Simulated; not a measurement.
HfTe2: geometry relaxation

HfTe2 (P-3m1, 3 atoms in the cell), computed with DFT PBE+D3(BJ), scalar-relativistic, plane waves, PAW, no spin polarisation.

The structure derives from a Materials Project entry. Figures and captions count atoms from 1; the log counts them from 0 in places.

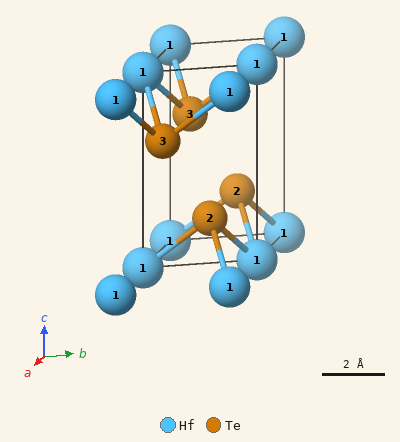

**Figure 1.** The input geometry (ball-and-stick view of the cell of the calculation, repeated 2 × 1 × 1, seen slightly off an axis; atoms are numbered from 1 in the order of the input). Near neighbours in the crystal (not all of them lie inside the picture): Hf has 6 Te at 2.87 Å; Te has 3 Hf at 2.87 Å.

Input
```yaml
crystal:
  lattice:
    - [3.8886405038, 0.0, 0.0]
    - [-1.9443202519, 3.3676614625, 0.0]
    - [0.0, 0.0, 6.5687985165]
  atoms:
    - { symbol: Hf, position: [0.0, 0.0, 0.0] }
    - { symbol: Te, position: [0.3333333333, 0.6666666667, 0.2727777161] }
    - { symbol: Te, position: [0.6666666667, 0.3333333333, 0.7272222839] }
basis:
  ecutwfc: 420
kpoints:
  mp_grid: { grid: [12, 12, 6] }
hamiltonian:
  xc: pbe
  dispersion: d3bj
scf:
  occupations: { method: gaussian, width: 0.1 }
output:
  forces: true
  stress: true
  eigenvalues: true
  write_density: true
  write_potential: true
  elf: true
  volumetric_format: npy
relax:
  adjacent_minimum: "off"
  f_tol: 0.005
  max_steps: 80
  cell: { stress_tol: 0.05 }
```

Launch command:
```bash
dft run input.yaml --threads 1 --pin off --max-ram 2560MiB --backend cpu --events-out ev --progress --plain --runs-dir out
```

What the program printed
```
Engine: dft, x86_64-unknown-linux-gnu
Pseudopotentials: kind: paw
Pseudopotential: Hf, paw, valence charge 26, recommended cutoff 420 eV (normal), Hf.paw
Pseudopotential: Te, paw, valence charge 16, recommended cutoff 420 eV (normal), Te.paw
Functional definition: PBE
  parameter kappa = 0.804
  parameter beta = 0.06672455060314922
  exchange = pbe_x(kappa = kappa, mu = beta*pi^2/3)
  correlation = pbe_c(beta = beta)
Crystal: 3 atoms, lattice volume = 86.023 Å³
Basis set: ecut = 420 eV, 1689 PW (Γ), exchange–correlation on 54×54×90 points (8 copies of the dense FFT grid, shifted against one another)
Bands: 35, of which v1, the nominal top of the filled ones, is band 29 counted from 1 (28 counted from 0)
Symmetry: 12 space group operations
Space group: P-3m1 (ITA 164), of the structure as read, at distance tolerance 4.4e-5 Å
k-points: 100 of 864
Non-local potential: Hf, projectors of the file, l = 0: 3, l = 1: 2, l = 2: 2, l = 3: 3
Non-local potential: Te, projectors of the file, l = 0: 2, l = 1: 2, l = 2: 2, l = 3: 2
PAW form: soft (Blöchl's): semilocal exchange-correlation on the pseudo side does not see the compensation charge
PAW one-centre angular grid: Hf, 590 points (default); XC on 64 Gauss nodes
PAW one-centre angular grid: Te, 590 points (default); XC on 64 Gauss nodes
Initial density: superposition of atomic densities (neutral atoms: chi_scale 0, normalization atom), corrected by the library's trained network
Initial wavefunctions: pseudopotential atomic-orbital guess
Functional: x = pbe(κ = 0.804, μ = 0.2195149727645171), c = pbe(β = 0.06672455060314922)
SCF iter   1: F=—  HF=-29685.053095 eV  |F-HF|=—  |Δ(HF+E_count)|=         —  Δρ=1.32e-3  dr2=2.62e-3  ethr=1.77e-3  ⟨swp⟩=6.0  Hψ=13468  notcnv=0
preconditioner: auto → LDOS  [metal: Δε(μ)=0.026 eV  Ē_g=11.551 eV  σ=0.100 eV  W_gap=0.14  n_scr=22 (ndim 8)  ℏωp=21.9 eV  f_vac=0.026  D(μ)=0.82/eV (n_scr^D=2)  β→1.0]
SCF iter   2: F=—  HF=-29685.053674 eV  |F-HF|=—  |Δ(HF+E_count)|=   5.79e-4  Δρ=9.01e-4  dr2=3.02e-3  ethr=4.52e-6  ⟨swp⟩=2.5  Hψ=7190  notcnv=0
SCF iter   3: F=—  HF=-29685.053152 eV  |F-HF|=—  |Δ(HF+E_count)|=   5.22e-4  Δρ=4.10e-4  dr2=5.74e-4  ethr=4.52e-6  ⟨swp⟩=2.0  Hψ=6184  notcnv=0
SCF iter   4: F=—  HF=-29685.053051 eV  |F-HF|=—  |Δ(HF+E_count)|=   1.01e-4  Δρ=7.49e-5  dr2=1.36e-5  ethr=9.90e-7  ⟨swp⟩=2.0  Hψ=3947  notcnv=0
SCF iter   5: F=—  HF=-29685.053056 eV  |F-HF|=—  |Δ(HF+E_count)|=   4.38e-6  Δρ=1.66e-5  dr2=1.02e-6  ethr=2.35e-8  ⟨swp⟩=2.0  Hψ=6180  notcnv=0
SCF iter   6: F=-29685.053056 eV  HF=-29685.053056 eV  |F-HF|=1.72e-8  |Δ(HF+E_count)|=   1.31e-7  Δρ=5.05e-6  dr2=2.88e-8  ethr=1.72e-10  ⟨swp⟩=11.3  Hψ=25593  notcnv=0
SCF 1 converged in 6 iterations: F = -29685.053056 eV  dr2 = 2.88e-8
  greatest PAW one-centre occupation: 0.998 electrons in one spin orbital (limit 2), on the Hf atom at site 0 (counted from 0), in its partial waves of l = 3
relax step   1: F+E_penalty+E_count = -29685.05305562 eV  Δ(F+E_penalty+E_count) = +0.000e0 eV  max|allowed force component| = 5.873e-4 eV/Å  Δτ_max = 0.0000 Å  P = -0.008 GPa  Ω = 86.023 Å³  (6 SCF iters, dr2 threshold 1.00e-7 eV, accepted)
Initial density: handed on by an earlier stage of this run
Initial wavefunctions: pseudopotential atomic-orbital guess (no wavefunctions were taken with the density)
iter 1 solved again at ethr=3.09e-7 eV; its pass at ethr=3.10e-3 eV (dr2=1.79e-4 eV) is discarded
SCF iter   1: F=—  HF=-29685.053046 eV  |F-HF|=—  |Δ(HF+E_count)|=         —  Δρ=5.03e-6  dr2=3.59e-8  ethr=3.09e-7  ⟨swp⟩=3.7  Hψ=21416  notcnv=0
eigensolver tolerance schedule: the retry pair's looser diagonalisation over-reported the residual by 4998.81 of it (diagonalisation noise at 1.00 of the residual, at the tolerance the schedule requests for it); recorded, not acted on — ethr = c·dr2/N_el stays at c = 1.0e-1
preconditioner: auto → LDOS  [metal: Δε(μ)=0.009 eV  Ē_g=11.555 eV  σ=0.100 eV  W_gap=0.05  n_scr=22 (ndim 8)  ℏωp=21.9 eV  f_vac=0.025  D(μ)=0.82/eV (n_scr^D=2)  β→1.0]
SCF iter   2: F=—  HF=-29685.053056 eV  |F-HF|=—  |Δ(HF+E_count)|=   1.01e-5  Δρ=5.56e-6  dr2=8.03e-8  ethr=6.19e-11  ⟨swp⟩=3.2  Hψ=8166  notcnv=0
SCF iter   3: F=—  HF=-29685.053056 eV  |F-HF|=—  |Δ(HF+E_count)|=   2.44e-8  Δρ=9.28e-7  dr2=5.72e-10  ethr=6.19e-11  ⟨swp⟩=2.0  Hψ=6402  notcnv=0
SCF iter   4: F=—  HF=-29685.053056 eV  |F-HF|=—  |Δ(HF+E_count)|=  1.13e-10  Δρ=4.04e-7  dr2=2.07e-10  ethr=1.00e-12  ⟨swp⟩=2.0  Hψ=6406  notcnv=0
SCF iter   5: F=—  HF=-29685.053056 eV  |F-HF|=—  |Δ(HF+E_count)|=  8.73e-11  Δρ=1.56e-7  dr2=6.36e-11  ethr=1.00e-12  ⟨swp⟩=2.0  Hψ=6380  notcnv=0
SCF iter   6: F=-29685.053056 eV  HF=-29685.053056 eV  |F-HF|=7.28e-12  |Δ(HF+E_count)|=  2.18e-11  Δρ=3.69e-8  dr2=2.80e-12  ethr=1.00e-12  ⟨swp⟩=6.8  Hψ=16305  notcnv=0
SCF 2 converged in 6 iterations: F = -29685.053056 eV  dr2 = 2.80e-12
relax step   2: F+E_penalty+E_count = -29685.05305564 eV  Δ(F+E_penalty+E_count) = -2.066e-8 eV  max|allowed force component| = 6.446e-4 eV/Å  Δτ_max = 0.0000 Å  P = -0.008 GPa  Ω = 86.023 Å³  stress off target by 1.34e-2 GPa  SCF on the basis re-selected at this cell (its energy is not comparable with the rows above)  (6 SCF iters)
```

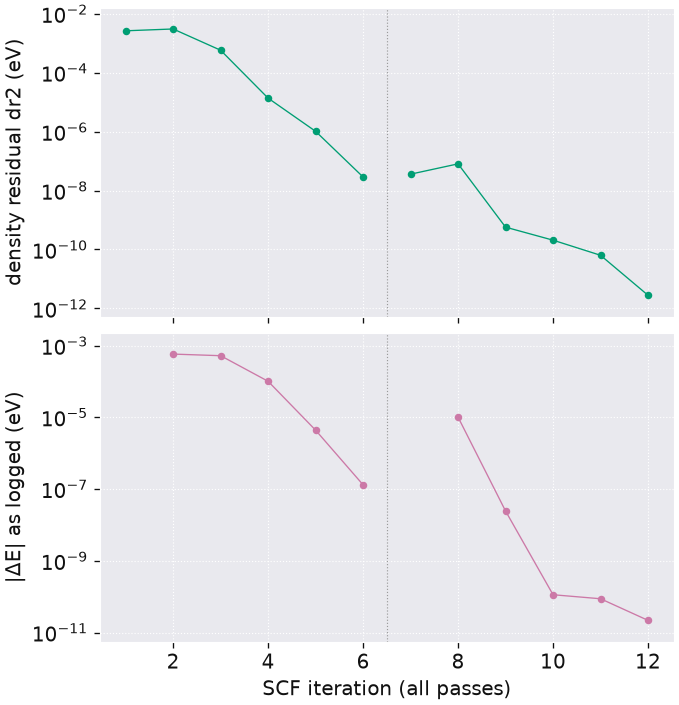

**Figure 2.** Convergence of the self-consistent field: density residual dr2 and size of the energy change against the SCF iteration. The dotted lines part the SCF passes of the relaxation: geometry steps, rejected trials and re-solves on a re-selected basis. The passes take 6 and 6 iterations.

```
basis re-selected at this cell: Δ(F+E_penalty+E_count) = -2.066e-8 eV, ΔP = -0.000 GPa vs the last step (what re-selecting the basis moved, of the pressure what is left beyond the Pulay correction that the steps carried, after the strain that the cell walked since its last selection, with what the two solves' SCF thresholds leave and, on support functions, any second-order correction that the steps lacked; it is no measure of the basis error at this ecutwfc). This SCF's stress stands 1.34e-2 GPa from its target on what of the cell is left free (relax.cell.stress_tol is 5.00e-2 GPa) and its largest allowed force component is 6.45e-4 eV/Å (relax.f_tol is 5.00e-3 eV/Å): within both
SCF converged after 6 iterations
Free energy (F): -29685.053056 eV
Harris-Foulkes:  -29685.053056 eV  (|F-HF|=7.28e-12)
Internal energy: -29685.048934 eV  (E = F + TS)
E sigma→0 (E₀):  -29685.050995 eV
Entropy (-TS):   -0.004122 eV (-1.374 meV/atom)
Fermi energy:    12.130411 eV
--- Per-component energies (eV) ---
  E_band       = -595.094808
  E_kinetic    = 783.552534
  E_local      = -9437.069963  (includes V_loc(G=0)·N_el)
  E_nonlocal   = -1864.454632
  E_hartree    = 4866.362161
  E_xc         = -548.632780
  E_vxc        = -474.633866  (∫ρ·V_xc dr)
  E_paw        = -16251.751224  (= ΣΔE_a)
  E_vpaw       = 664.787276  (= ΣTr[D̂ρ^β])
  E_aug_tail   = -0.000380  (compensation charges beyond the density's cutoff)
  E_ewald      = -7231.684361
  E_disp       = -1.370289  (pairwise vdW)
  E_smearing   = -0.004122  (= −TS)
  E_closure    = -0.000000  (closes the sum)
  Σ components = -29685.053056   (vs F -29685.053056, Δ=0.00e0)
--- Forces (eV/Å), atoms counted from 1 ---
  atom   1  Hf     0.00000000     0.00000000     0.00000000
  atom   2  Te    -0.00000000    -0.00000000     0.00064463
  atom   3  Te    -0.00000000     0.00000000    -0.00064463
  max |Σ_I F_I| component: 2.31e-18 eV/Å
--- Stress (GPa, compression-positive) ---
       -0.005668       0.000000      -0.000000
        0.000000      -0.005668      -0.000000
       -0.000000       0.000000      -0.013429
  P = ⅓ Tr σ = -0.0083 GPa (-0.083 kbar)
--- Band table (eV; the first three rows and the last of 100) ---
  k-point 0: bands = ["-50.6248", "-24.3756", "-24.3756", "-24.3750", "-24.3750", "-24.3586", "-24.3585", "-24.3585", "-24.3584", "-24.3584", "-24.3573", "-19.2542", "-19.2463", "-19.2463", "-0.6242", "-0.5980", "-0.5962", "-0.5844", "-0.5844", "-0.5783", "-0.5783", "-0.3524", "1.3158", "6.5195", "10.0842", "10.0842", "12.4315", "12.6967", "12.6967", "12.8191", "13.1400", "13.1400", "15.8836", "15.8836", "16.5522"]
  k-point 1: bands = ["-50.6248", "-24.3773", "-24.3773", "-24.3733", "-24.3733", "-24.3588", "-24.3588", "-24.3586", "-24.3580", "-24.3580", "-24.3574", "-19.2542", "-19.2463", "-19.2463", "-0.6256", "-0.5980", "-0.5972", "-0.5844", "-0.5844", "-0.5783", "-0.5783", "-0.2729", "1.1579", "6.8212", "10.1088", "10.1088", "11.5011", "12.5985", "12.5985", "13.1319", "13.1319", "13.2874", "16.0536", "16.0536", "16.6468"]
  k-point 2: bands = ["-50.6248", "-24.3787", "-24.3787", "-24.3718", "-24.3718", "-24.3591", "-24.3591", "-24.3583", "-24.3578", "-24.3578", "-24.3576", "-19.2542", "-19.2463", "-19.2463", "-0.6275", "-0.5983", "-0.5980", "-0.5844", "-0.5844", "-0.5783", "-0.5783", "-0.0518", "0.7928", "7.6024", "10.1614", "10.1614", "10.2224", "12.4153", "12.4153", "13.1142", "13.1142", "13.5244", "16.4105", "16.4105", "16.8936"]
  k-point 99: bands = ["-50.6224", "-24.3806", "-24.3755", "-24.3755", "-24.3701", "-24.3572", "-24.3571", "-24.3571", "-24.3560", "-24.3538", "-24.3538", "-19.3071", "-19.3071", "-19.2248", "-0.6107", "-0.6082", "-0.5900", "-0.5900", "-0.5839", "-0.5839", "-0.5773", "1.5566", "1.5566", "7.9998", "7.9998", "8.0159", "8.8975", "10.1287", "10.1287", "13.8235", "13.8235", "13.8856", "16.8386", "16.8386", "18.4742"]
--- Relaxed structure (1 steps of the walk, 1 accepted, 1 SCFs on fresh bases) ---
  F+E_penalty+E_count = -29685.05305564 eV   max|allowed force component| = 6.446e-4 eV/Å   (the final SCF, on the basis selected at the relaxed cell)
  cell:  # Å, volume = 86.0225 Å³
    - [3.8886405038139036, 0.0, 0.0]
    - [-1.9443202519069518, 3.367661462487959, 0.0]
    - [0.0, 0.0, 6.5687985165]
  atoms:
    - { symbol: Hf, position: [0.0, 0.0, 0.0] }
    - { symbol: Te, position: [0.3333333333333333, 0.6666666666666666, 0.2727777161] }
    - { symbol: Te, position: [0.6666666666666666, 0.3333333333333333, 0.7272222839] }
```

Trajectory as extended XYZ (Å, eV, eV/Å), 2 frames, from step=1 to step=2
```
3
Lattice="3.8886 0.0000 0.0000 -1.9443 3.3677 0.0000 0.0000 0.0000 6.5688" Properties=species:S:1:pos:R:3:forces:R:3 step=1 energy=-29685.05306 pressure_GPa=-0.01
Hf    0.0000    0.0000    0.0000    0.0000   0.0000   0.0000
Te    0.0000    2.2451    1.7918    0.0000   0.0000   0.0006
Te    1.9443    1.1226    4.7770    0.0000   0.0000  -0.0006
3
Lattice="3.8886 0.0000 0.0000 -1.9443 3.3677 0.0000 0.0000 0.0000 6.5688" Properties=species:S:1:pos:R:3:forces:R:3 step=2 energy=-29685.05306 pressure_GPa=-0.01
Hf    0.0000    0.0000    0.0000    0.0000   0.0000   0.0000
Te    0.0000    2.2451    1.7918    0.0000   0.0000   0.0006
Te    1.9443    1.1226    4.7770    0.0000   0.0000  -0.0006
```

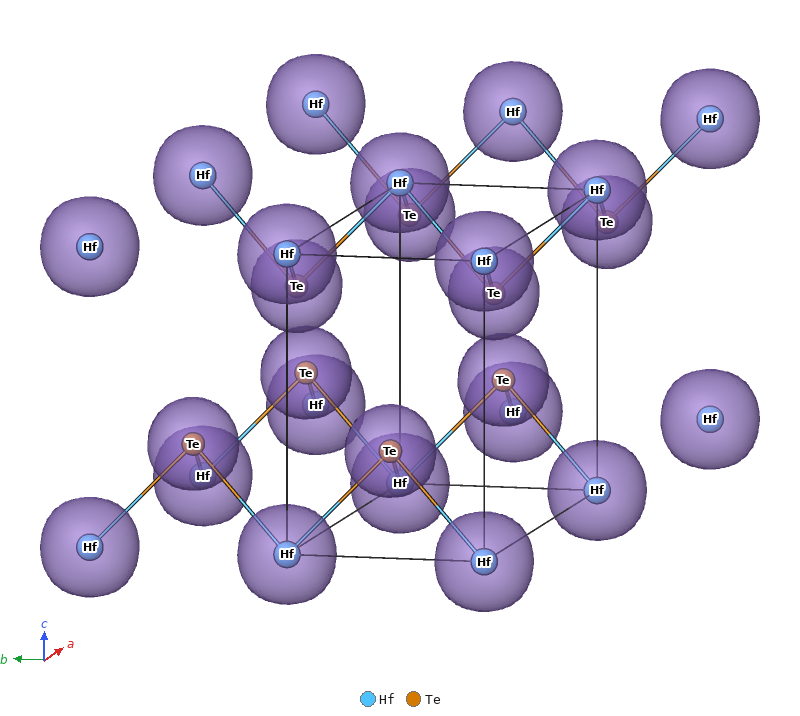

**Figure 3.** Isosurface of the valence pseudo-density at 0.8 e/Å³ (purple), seen at an oblique angle. Sticks mark near contacts. The outline is the cell set on symmetry axes. At this value the density breaks into separate islands; it holds about 75 % of the electrons treated as valence (semicore included). It is pinched off along the Hf–Te (2.87 Å) contacts. On the grid the lowest density along these lines, outside the cores, is 0.35 e/Å³ (Hf–Te, 2.87 Å). In a PAW calculation such maps are meaningful between the atoms, not at the nuclei.

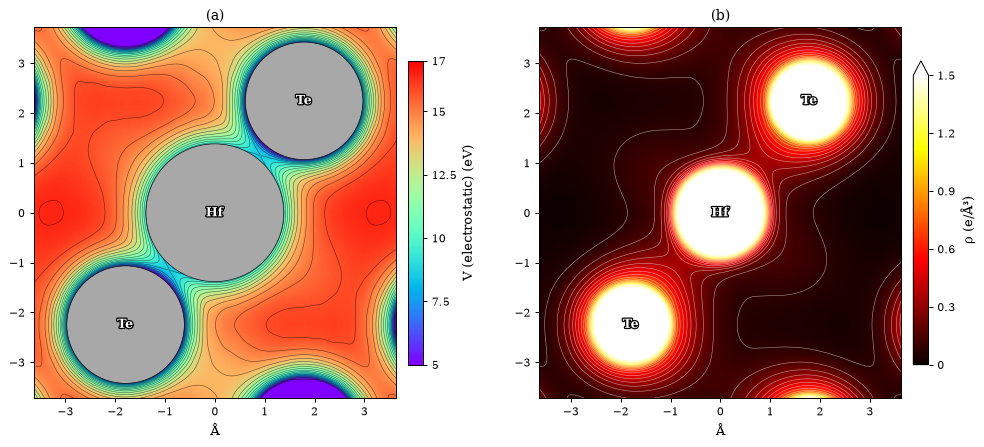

**Figure 4.** (a) electrostatic potential energy of an electron; (b) valence electron density on the (110) plane of the conventional cell. Grey discs, where drawn, cover atomic cores. The plane passes through Hf and Te nuclei. Hf–Te (2.87 Å): the density is about 0.36 e/Å³ at the midpoint. Away from the nuclei the density in this plane falls to 0.01 e/Å³ at its lowest. Outside the cores the potential energy rises away from the atoms and is highest about 2.7 Å from the nearest atoms; outside the discs it spans about 11 eV, and its zero is arbitrary.

Summary

| quantity | value |
| --- | --- |
| outcome | converged |
| space group (tolerance 0.01 Å) | P-3m1 (164) |
| electrons treated | 58 |
| free energy | −29685.0531 eV |
| Fermi energy | 12.130 eV |
| gap on the k-point mesh | none (metallic) |
| pressure | −0.01 GPa |
| final volume | 86.02 Å³ |
| largest force (length of the vector) at the end | 0.001 eV/Å |
| final cell | a = 3.889 Å, b = 3.889 Å, c = 6.569 Å, α = 90.00°, β = 90.00°, γ = 120.00° |
| hardware | 1 thread of Intel Xeon (Sapphire Rapids), 128 GiB of memory available, shared host |
| wall time | 32 s |
| peak memory | 0.66 GiB |

Notes

Spin–orbit coupling is left out, which matters for Hf.
